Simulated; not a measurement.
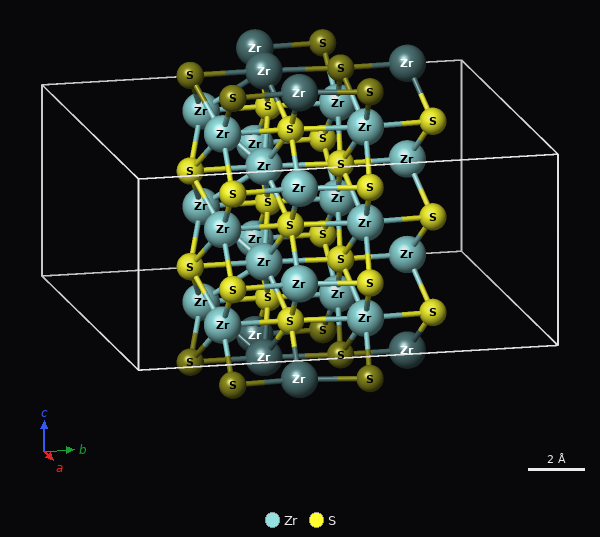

Figure 1. The structure as given in the input (ball-and-stick view of the 2 repeat of the cell, with the vacuum cut short, seen slightly off an axis; neighbours outside the cell are drawn fainter). An atom can appear more than once, as a periodic image.

## ZrS: single-point calculation

- system: ZrS (16 atoms in the cell)
- method: DFT, PBE, plane waves, PAW, no spin polarisation

The structure derives from an entry of the Crystallography Open Database. Some settings of this run were made unusual or wrong on purpose.

The input
```yaml
crystal:
  lattice:
    - [16.4, 0.0, 0.0]
    - [0.0, 17.1, 0.0]
    - [0.0, 0.0, 3.5447063654]
  atoms:
    - { symbol: Zr, position: [0.6212432795, 0.589420697, 0.0] }
    - { symbol: Zr, position: [0.608017427, 0.2829369278, 0.0] }
    - { symbol: S, position: [0.2767318182, 0.5780199287, 0.5] }
    - { symbol: S, position: [0.7360502293, 0.5725033927, 0.5] }
    - { symbol: S, position: [0.7227595291, 0.2779131561, 0.5] }
    - { symbol: Zr, position: [0.5027624069, 0.7083705729, 0.5] }
    - { symbol: Zr, position: [0.4933848935, 0.3995806144, 0.5] }
    - { symbol: S, position: [0.3870728405, 0.4341743485, 0.0] }
    - { symbol: Zr, position: [0.286396872, 0.4288875725, 0.5] }
    - { symbol: Zr, position: [0.706782719, 0.4262190584, 0.5] }
    - { symbol: S, position: [0.6060042074, 0.7394282831, 0.0] }
    - { symbol: S, position: [0.6034931983, 0.4312710382, 0.0] }
    - { symbol: Zr, position: [0.3898375582, 0.5837204651, 0.0] }
    - { symbol: Zr, position: [0.3922662248, 0.2874150312, 0.0] }
    - { symbol: S, position: [0.509002047, 0.562256139, 0.5] }
    - { symbol: S, position: [0.4963461602, 0.2392406514, 0.5] }
basis:
  ecutwfc: 420
kpoints:
  mp_grid: { grid: [1, 1, 15] }
hamiltonian:
  xc: pbe
scf:
  occupations: { method: gaussian, width: 0.05 }
  convergence: { dr2_threshold: 1.0e-20 }
  max_iter: 75
output:
  forces: true
  eigenvalues: true
  stress: true
```

Launch command:
```bash
dft run input.yaml --threads 4 --pin off --max-ram 11264MiB --backend cpu --events-out ev --progress --plain --runs-dir out
```

Log
```
Engine: dft, x86_64-unknown-linux-gnu
Pseudopotentials: kind: paw
Pseudopotential: Zr, paw, valence charge 12, recommended cutoff 420 eV (normal), Zr.paw
Pseudopotential: S, paw, valence charge 6, recommended cutoff 420 eV (normal), S.paw
Functional definition: PBE
  parameter kappa = 0.804
  parameter beta = 0.06672455060314922
  exchange = pbe_x(kappa = kappa, mu = beta*pi^2/3)
  correlation = pbe_c(beta = beta)
Crystal: 16 atoms, lattice volume = 994.077 Å³
Basis set: ecut = 420 eV, 19333 PW (Γ), exchange–correlation on 240×240×48 points (8 copies of the dense FFT grid, shifted against one another)
Bands: 88, of which v1, the nominal top of the filled ones, is band 72 counted from 1 (71 counted from 0)
Symmetry: 2 space group operations
Space group: Pm (ITA 6), of the structure as read, at distance tolerance 1.0e-4 Å
k-points: 8 of 15
Non-local potential: Zr, projectors of the file, l = 0: 3, l = 1: 2, l = 2: 2, l = 3: 2
Non-local potential: S, projectors of the file, l = 0: 2, l = 1: 2, l = 2: 2
PAW form: soft (Blöchl's): semilocal exchange-correlation on the pseudo side does not see the compensation charge
PAW one-centre angular grid: Zr, 590 points (default); XC on 64 Gauss nodes
PAW one-centre angular grid: S, 110 points (default); XC on 64 Gauss nodes
Initial density: superposition of atomic densities (neutral atoms: chi_scale 0, normalization atom), corrected by the library's trained network
Initial wavefunctions: pseudopotential atomic-orbital guess
Functional: x = pbe(κ = 0.804, μ = 0.2195149727645171), c = pbe(β = 0.06672455060314922)
SCF iter   1: F=—  HF=-40702.622834 eV  |F-HF|=—  |Δ(HF+E_count)|=         —  Δρ=4.21e-3  dr2=1.29e0  ethr=1.77e-3  ⟨swp⟩=8.9  Hψ=3409  notcnv=0
preconditioner: auto → LDOS  [metal: Δε(μ)=0.036 eV  Ē_g=6.741 eV  σ=0.050 eV  W_gap=0.38  n_scr=130 (ndim 8)  ℏωp=10.5 eV  f_vac=0.600  D(μ)=10.61/eV (n_scr^D=44)  β→1.0]
SCF iter   2: F=—  HF=-40702.588611 eV  |F-HF|=—  |Δ(HF+E_count)|=   3.42e-2  Δρ=2.25e-3  dr2=3.87e-1  ethr=8.96e-4  ⟨swp⟩=2.4  Hψ=958  notcnv=0  defer=63
SCF iter   3: F=—  HF=-40702.567232 eV  |F-HF|=—  |Δ(HF+E_count)|=   2.14e-2  Δρ=5.32e-4  dr2=1.68e-2  ethr=2.69e-4  ⟨swp⟩=2.1  Hψ=792  notcnv=0  defer=31
automatic band count: iteration 3 solves 84 bands in place of 88: the levels show a gap, and the empty bands left out lie too high to hold charge; the band table lists the bands solved (type scf.n_extra_bands for more)
SCF iter   4: F=—  HF=-40702.568091 eV  |F-HF|=—  |Δ(HF+E_count)|=   8.58e-4  Δρ=2.32e-4  dr2=2.01e-3  ethr=1.17e-5  ⟨swp⟩=2.0  Hψ=795  notcnv=0  defer=31
SCF iter   5: F=—  HF=-40702.568060 eV  |F-HF|=—  |Δ(HF+E_count)|=   3.03e-5  Δρ=9.36e-5  dr2=1.72e-4  ethr=1.40e-6  ⟨swp⟩=2.0  Hψ=874  notcnv=0  defer=31
SCF iter   6: F=—  HF=-40702.568145 eV  |F-HF|=—  |Δ(HF+E_count)|=   8.43e-5  Δρ=5.60e-5  dr2=9.48e-5  ethr=1.19e-7  ⟨swp⟩=2.9  Hψ=962  notcnv=0  defer=31
SCF iter   7: F=—  HF=-40702.568285 eV  |F-HF|=—  |Δ(HF+E_count)|=   1.40e-4  Δρ=2.62e-5  dr2=1.30e-5  ethr=6.59e-8  ⟨swp⟩=2.0  Hψ=881  notcnv=0  defer=31
SCF iter   8: F=—  HF=-40702.568292 eV  |F-HF|=—  |Δ(HF+E_count)|=   7.44e-6  Δρ=1.22e-5  dr2=3.80e-6  ethr=9.04e-9  ⟨swp⟩=2.1  Hψ=868  notcnv=0  defer=31
SCF iter   9: F=—  HF=-40702.568294 eV  |F-HF|=—  |Δ(HF+E_count)|=   2.30e-6  Δρ=4.91e-6  dr2=3.63e-7  ethr=2.64e-9  ⟨swp⟩=2.0  Hψ=889  notcnv=0  defer=31
SCF iter  10: F=—  HF=-40702.568295 eV  |F-HF|=—  |Δ(HF+E_count)|=   3.62e-7  Δρ=2.03e-6  dr2=9.55e-8  ethr=2.52e-10  ⟨swp⟩=2.5  Hψ=947  notcnv=0  defer=31
SCF iter  11: F=—  HF=-40702.568295 eV  |F-HF|=—  |Δ(HF+E_count)|=   4.74e-8  Δρ=9.65e-7  dr2=2.22e-8  ethr=6.63e-11  ⟨swp⟩=2.2  Hψ=1007  notcnv=0  defer=31
SCF iter  12: F=—  HF=-40702.568295 eV  |F-HF|=—  |Δ(HF+E_count)|=   1.42e-8  Δρ=4.16e-7  dr2=5.35e-9  ethr=1.54e-11  ⟨swp⟩=2.0  Hψ=830  notcnv=0  defer=31
SCF iter  13: F=—  HF=-40702.568295 eV  |F-HF|=—  |Δ(HF+E_count)|=   2.24e-9  Δρ=1.74e-7  dr2=7.80e-10  ethr=3.71e-12  ⟨swp⟩=2.0  Hψ=802  notcnv=0  defer=31
SCF iter  14: F=—  HF=-40702.568295 eV  |F-HF|=—  |Δ(HF+E_count)|=  3.93e-10  Δρ=9.14e-8  dr2=2.46e-10  ethr=5.42e-13 (applied; sched 1.00e-12)  ⟨swp⟩=2.1  Hψ=943  notcnv=0  defer=31
SCF iter  15: F=—  HF=-40702.568295 eV  |F-HF|=—  |Δ(HF+E_count)|=  4.37e-11  Δρ=3.81e-8  dr2=3.95e-11  ethr=1.71e-13 (applied; sched 1.00e-12)  ⟨swp⟩=2.1  Hψ=934  notcnv=0  defer=31
SCF iter  16: F=—  HF=-40702.568295 eV  |F-HF|=—  |Δ(HF+E_count)|=  2.91e-11  Δρ=1.82e-8  dr2=8.53e-12  ethr=2.75e-14 (applied; sched 1.00e-12)  ⟨swp⟩=2.8  Hψ=971  notcnv=0  defer=31
SCF iter  17: F=—  HF=-40702.568295 eV  |F-HF|=—  |Δ(HF+E_count)|=  7.28e-12  Δρ=9.29e-9  dr2=2.23e-12  ethr=5.92e-15 (applied; sched 1.00e-12)  ⟨swp⟩=2.4  Hψ=965  notcnv=0  defer=31
SCF iter  18: F=—  HF=-40702.568295 eV  |F-HF|=—  |Δ(HF+E_count)|=  3.64e-11  Δρ=3.87e-9  dr2=4.63e-13  ethr=1.55e-15 (applied; sched 1.00e-12)  ⟨swp⟩=2.2  Hψ=971  notcnv=0  defer=31
SCF iter  19: F=—  HF=-40702.568295 eV  |F-HF|=—  |Δ(HF+E_count)|=    0.00e0  Δρ=1.42e-9  dr2=5.64e-14  ethr=3.21e-16 (applied; sched 1.00e-12)  ⟨swp⟩=2.4  Hψ=999  notcnv=0  defer=31
SCF iter  20: F=—  HF=-40702.568295 eV  |F-HF|=—  |Δ(HF+E_count)|=  1.46e-11  Δρ=6.16e-10  dr2=1.64e-14  ethr=3.92e-17 (applied; sched 1.00e-12)  ⟨swp⟩=2.4  Hψ=1009  notcnv=0  defer=31
SCF iter  21: F=—  HF=-40702.568295 eV  |F-HF|=—  |Δ(HF+E_count)|=  7.28e-12  Δρ=2.97e-10  dr2=4.89e-15  ethr=1.14e-17 (applied; sched 1.00e-12)  ⟨swp⟩=2.1  Hψ=899  notcnv=0  defer=31
SCF iter  22: F=—  HF=-40702.568295 eV  |F-HF|=—  |Δ(HF+E_count)|=  2.18e-11  Δρ=1.35e-10  dr2=7.81e-16  ethr=3.39e-18 (applied; sched 1.00e-12)  ⟨swp⟩=2.0  Hψ=800  notcnv=0  defer=31
SCF iter  23: F=—  HF=-40702.568295 eV  |F-HF|=—  |Δ(HF+E_count)|=  3.64e-11  Δρ=6.88e-11  dr2=1.95e-16  ethr=9.19e-19 (applied; sched 1.00e-12)  ⟨swp⟩=2.1  Hψ=854  notcnv=0  defer=31
SCF iter  24: F=—  HF=-40702.568295 eV  |F-HF|=—  |Δ(HF+E_count)|=  1.46e-11  Δρ=3.59e-11  dr2=3.15e-17  ethr=9.19e-19 (applied; sched 1.00e-12)  ⟨swp⟩=1.8  Hψ=651  notcnv=0  defer=31
SCF iter  25: F=—  HF=-40702.568295 eV  |F-HF|=—  |Δ(HF+E_count)|=  7.28e-12  Δρ=1.62e-11  dr2=5.32e-18  ethr=9.19e-19 (applied; sched 1.00e-12)  ⟨swp⟩=1.0  Hψ=641  notcnv=0  defer=31
SCF iter  26: F=—  HF=-40702.568295 eV  |F-HF|=—  |Δ(HF+E_count)|=  1.46e-11  Δρ=8.20e-12  dr2=1.81e-18  ethr=9.19e-19 (applied; sched 1.00e-12)  ⟨swp⟩=1.0  Hψ=641  notcnv=0  defer=31
SCF iter  27: F=—  HF=-40702.568295 eV  |F-HF|=—  |Δ(HF+E_count)|=  7.28e-12  Δρ=3.77e-12  dr2=3.80e-19  ethr=9.19e-19 (applied; sched 1.00e-12)  ⟨swp⟩=1.0  Hψ=641  notcnv=0  defer=31
SCF iter  28: F=—  HF=-40702.568295 eV  |F-HF|=—  |Δ(HF+E_count)|=  7.28e-12  Δρ=1.32e-12  dr2=3.86e-20  ethr=9.19e-19 (applied; sched 1.00e-12)  ⟨swp⟩=1.0  Hψ=641  notcnv=0  defer=31
SCF iter  29: F=-40702.568295 eV  HF=-40702.568295 eV  |F-HF|=0.00e0  |Δ(HF+E_count)|=    0.00e0  Δρ=4.98e-13  dr2=6.43e-21  ethr=1.00e-12  ⟨swp⟩=9.0  Hψ=1097  notcnv=0
SCF 1 converged in 29 iterations: F = -40702.568295 eV  dr2 = 6.43e-21
  greatest PAW one-centre occupation: 0.996 electrons in one spin orbital (limit 2), on the Zr atom at site 8 (counted from 0), in its partial waves of l = 0
```

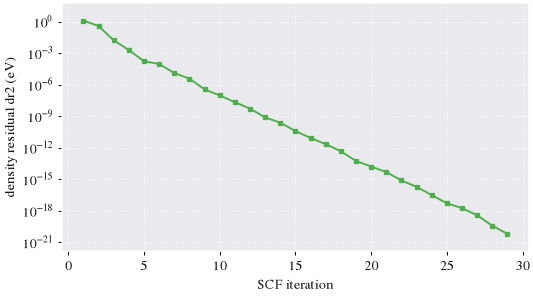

Figure 2. Convergence of the self-consistent field: density residual dr2 against the SCF iteration. The residual falls at every step.

```
SCF converged after 29 iterations
Free energy (F): -40702.568295 eV
Harris-Foulkes:  -40702.568295 eV  (|F-HF|=0.00e0)
Internal energy: -40702.557278 eV  (E = F + TS)
E sigma→0 (E₀):  -40702.562786 eV
Entropy (-TS):   -0.011017 eV (-0.689 meV/atom)
Fermi energy:    1.236747 eV
--- Per-component energies (eV) ---
  E_band       = -2383.467090
  E_kinetic    = 3536.999098
  E_local      = -57866.031306  (includes V_loc(G=0)·N_el)
  E_nonlocal   = 865.246168
  E_hartree    = 26999.025718
  E_xc         = -2076.264401
  E_vxc        = -2235.316949  (∫ρ·V_xc dr)
  E_paw        = -28435.082945  (= ΣΔE_a)
  E_vpaw       = -682.415748  (= ΣTr[D̂ρ^β])
  E_aug_tail   = 0.000211  (compensation charges beyond the density's cutoff)
  E_ewald      = 16273.550180
  E_smearing   = -0.011017  (= −TS)
  E_closure    = 0.000000  (closes the sum)
  Σ components = -40702.568295   (vs F -40702.568295, Δ=0.00e0)
--- Forces (eV/Å), atoms counted from 1 ---
  atom   1  Zr    -0.00473177    -0.00563535     0.00000000
  atom   2  Zr     0.00569352     0.00321056     0.00000000
  atom   3  S      0.00288933     0.00965217     0.00000000
  atom   4  S     -0.00081106    -0.00546157     0.00000000
  atom   5  S      0.00064084    -0.00359411     0.00000000
  atom   6  Zr    -0.00643898    -0.01938655     0.00000000
  atom   7  Zr     0.00501972     0.00193107     0.00000000
  atom   8  S      0.00403723     0.00402400     0.00000000
  atom   9  Zr     0.00073380     0.00059980     0.00000000
  atom  10  Zr    -0.00303091     0.00977731     0.00000000
  atom  11  S      0.00256948    -0.00239146     0.00000000
  atom  12  S     -0.00452200    -0.00034563     0.00000000
  atom  13  Zr    -0.00562012     0.00033903     0.00000000
  atom  14  Zr     0.00079950     0.01456854     0.00000000
  atom  15  S     -0.00411527     0.00232642     0.00000000
  atom  16  S      0.00688671    -0.00961377     0.00000000
  max |Σ_I F_I| component: 4.76e-7 eV/Å
--- Stress (GPa, compression-positive) ---
       -0.000530      -0.013536       0.000000
       -0.013536      -0.015031       0.000000
        0.000000       0.000000      -0.011396
  P = ⅓ Tr σ = -0.0090 GPa (-0.090 kbar)
--- Band table (eV; the first three rows and the last of 8) ---
  k-point 0: bands = ["-48.3743", "-48.3451", "-48.3030", "-48.2809", "-48.2539", "-48.2321", "-48.1708", "-47.9826", "-26.7232", "-26.6657", "-26.6386", "-26.5437", "-26.4982", "-26.4819", "-26.4428", "-26.4209", "-26.4022", "-26.3529", "-26.3425", "-26.3170", "-26.3160", "-26.2957", "-26.2571", "-26.2300", "-26.1938", "-26.1745", "-26.1261", "-26.1228", "-26.1011", "-26.0691", "-25.9765", "-25.9591", "-14.0615", "-13.4473", "-13.1780", "-12.7361", "-11.7395", "-11.6850", "-11.5973", "-11.3686", "-5.8342", "-5.5399", "-5.3757", "-4.5247", "-4.2803", "-4.2800", "-3.9533", "-3.7778", "-3.6899", "-3.5096", "-3.1545", "-3.0458", "-2.7500", "-2.7334", "-2.6293", "-2.5669", "-2.3805", "-2.2081", "-1.7995", "-1.7890", "-1.6416", "-1.3775", "-1.1362", "-1.0886", "-0.8215", "0.2108", "0.3566", "0.6940", "0.7233", "0.8383", "1.0716", "1.1629", "1.2002", "1.4668", "1.4708", "1.5583", "1.7906", "1.9020", "2.0114", "2.0336", "2.0719", "2.0957", "2.3147", "2.4353"]
  k-point 1: bands = ["-48.3735", "-48.3445", "-48.3022", "-48.2801", "-48.2533", "-48.2317", "-48.1699", "-47.9823", "-26.7192", "-26.6623", "-26.6364", "-26.5421", "-26.4968", "-26.4822", "-26.4404", "-26.4197", "-26.4032", "-26.3611", "-26.3483", "-26.3381", "-26.3073", "-26.2972", "-26.2610", "-26.2447", "-26.2055", "-26.1722", "-26.1401", "-26.1268", "-26.1034", "-26.0665", "-25.9855", "-25.9547", "-14.0331", "-13.4459", "-13.1635", "-12.7188", "-11.7250", "-11.6741", "-11.5876", "-11.3583", "-5.7916", "-5.5178", "-5.3556", "-4.5137", "-4.3922", "-4.1784", "-4.0251", "-3.8774", "-3.6057", "-3.4914", "-3.2534", "-3.0173", "-2.8409", "-2.7186", "-2.6016", "-2.5506", "-2.3640", "-2.2381", "-1.9748", "-1.7987", "-1.6825", "-1.3360", "-1.1868", "-1.0654", "-0.9325", "0.3001", "0.3618", "0.6466", "0.7659", "0.8595", "0.9197", "1.1290", "1.3410", "1.3882", "1.4686", "1.6008", "1.7367", "1.9056", "1.9757", "2.0059", "2.1520", "2.2048", "2.4105", "2.5140"]
  k-point 2: bands = ["-48.3713", "-48.3426", "-48.3000", "-48.2781", "-48.2514", "-48.2307", "-48.1675", "-47.9814", "-26.7082", "-26.6530", "-26.6305", "-26.5390", "-26.4944", "-26.4834", "-26.4386", "-26.4186", "-26.4075", "-26.3791", "-26.3690", "-26.3631", "-26.3122", "-26.3085", "-26.2736", "-26.2687", "-26.2327", "-26.1886", "-26.1536", "-26.1451", "-26.1069", "-26.0632", "-26.0096", "-25.9463", "-13.9519", "-13.4432", "-13.1243", "-12.6710", "-11.6839", "-11.6427", "-11.5588", "-11.3276", "-5.6815", "-5.4638", "-5.3010", "-4.5587", "-4.3999", "-4.3688", "-4.0974", "-3.8316", "-3.5916", "-3.4722", "-3.3864", "-3.0977", "-2.9331", "-2.6736", "-2.5456", "-2.5185", "-2.3868", "-2.3587", "-2.2083", "-1.9279", "-1.6972", "-1.4473", "-1.4148", "-1.1712", "-0.7557", "0.2255", "0.3663", "0.5684", "0.7214", "0.8668", "1.0153", "1.1404", "1.3126", "1.3283", "1.5664", "1.6250", "1.7502", "1.8236", "1.9908", "2.0459", "2.2630", "2.3864", "2.5099", "2.6208"]
  k-point 7: bands = ["-48.3561", "-48.3300", "-48.2852", "-48.2638", "-48.2391", "-48.2245", "-48.1510", "-47.9752", "-26.6732", "-26.6710", "-26.6172", "-26.5924", "-26.5725", "-26.5423", "-26.5215", "-26.4909", "-26.4816", "-26.4578", "-26.4159", "-26.4075", "-26.3983", "-26.3819", "-26.3201", "-26.3023", "-26.2850", "-26.2765", "-26.1862", "-26.1698", "-26.1457", "-26.0968", "-26.0828", "-25.9637", "-13.4753", "-13.3012", "-13.0089", "-12.3952", "-11.3887", "-11.3720", "-11.3030", "-11.0480", "-5.9233", "-5.7313", "-5.3496", "-4.8955", "-4.7408", "-4.4748", "-4.1343", "-4.0583", "-3.9749", "-3.8157", "-3.5406", "-3.1961", "-3.0638", "-2.9985", "-2.9114", "-2.7277", "-2.4066", "-2.3232", "-2.3008", "-2.2315", "-2.1293", "-2.0004", "-1.8492", "-1.4395", "-0.6118", "-0.4651", "0.4577", "0.5055", "0.6463", "0.6519", "1.1784", "1.4540", "1.5238", "1.6748", "1.7518", "1.9048", "2.5172", "2.5285", "2.6179", "2.7919", "2.8291", "3.0064", "3.0783", "3.1576"]
```

What the run reported

```tsv
quantity	value
outcome	converged
electrons treated	144
free energy	−40702.5683 eV
Fermi energy	1.237 eV
gap on the k-point mesh	none (metallic)
largest force (length of the vector)	0.020 eV/Å
hardware	4 threads of Intel Xeon @ 2.50GHz (Skylake/Cascade Lake), 189 GiB of memory available, shared host
wall time	91 s (CPU time 5.4 min)
peak memory	2.1 GiB
```

Notes

The input was spoiled on purpose: an extremely tight threshold (`scf.convergence.dr2_threshold`). The threshold was met all the same, at the cost of more iterations.
